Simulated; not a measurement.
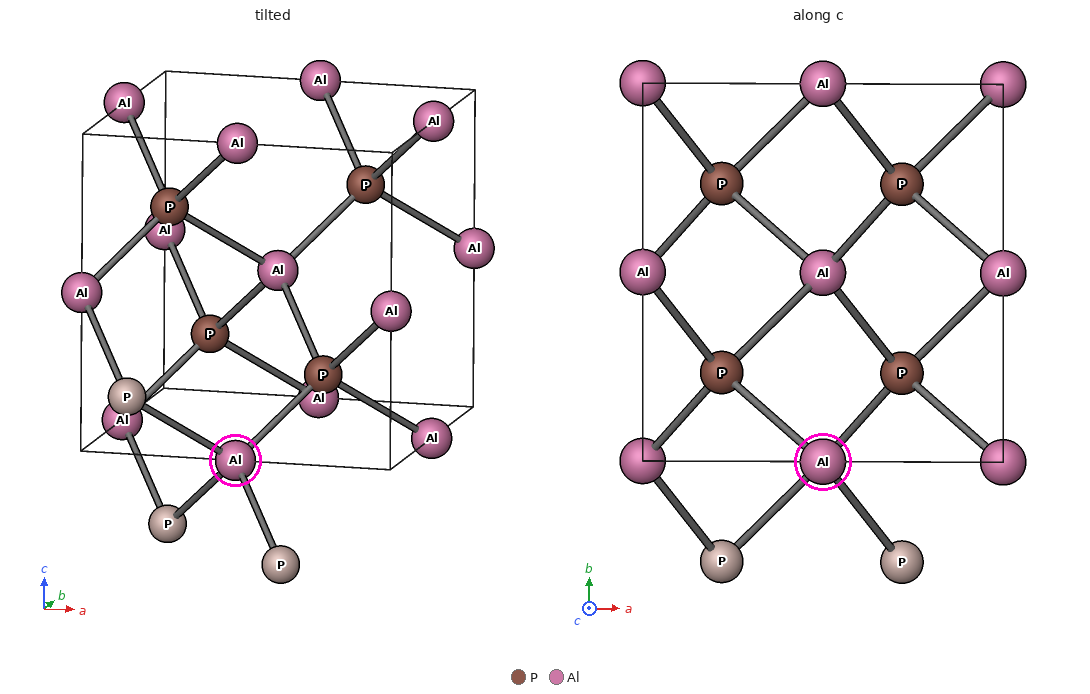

We look at a ball-and-stick model of the crystal slightly off an axis and along the c axis. The lines enclose the drawn cell (a repeat of the simulation cell); boundary atoms appear with their images. The neighbours of the ringed atom that lie outside the box are added in fainter colours.

The cell is given by a = 5.46 Å, b = 5.72 Å, c = 5.49 Å, α = 88.61°, β = 90.58°, γ = 90.23°.

Sticks mark Al–P up to 2.81 Å (cut-off distances).

Question: Work out the formula from the picture.

Answer: AlP. The cell holds 4 Al, 4 P, counting shared atoms by their share.

Question: One atom is circled. What is it, and what surrounds it?

Answer: It is an aluminium atom, bonded to four P in a distorted tetrahedral arrangement at about 2.2 to 2.5 Å.

Question: How do the bonded atoms link up through the crystal?

Answer: The bonds build a three-dimensional framework.

Question: Which ideal structure underlies this cell?

Answer: It is a distorted form of a face-centred cubic structure, space group F-43m (No. 216) within 0.45 Å: zinc blende (sphalerite type).

It goes back to a structure as deposited in the Crystallography Open Database. The cell was then strained or its atoms displaced on purpose. It went into a calculation with the program.

At this level of theory the cell isn't at rest (force components up to 1.5 eV/Å), so its distances can differ from those at equilibrium, the more so the softer the solid.

The PBEsol single point behind this (2 atoms in its input) took 24 s of wall time on one thread (processor not recorded). Command: `dft run input.yaml --threads 1 --pin off --max-ram 1331MiB --backend cpu --events-out ev --progress --plain --runs-dir out`. The program was a development build.
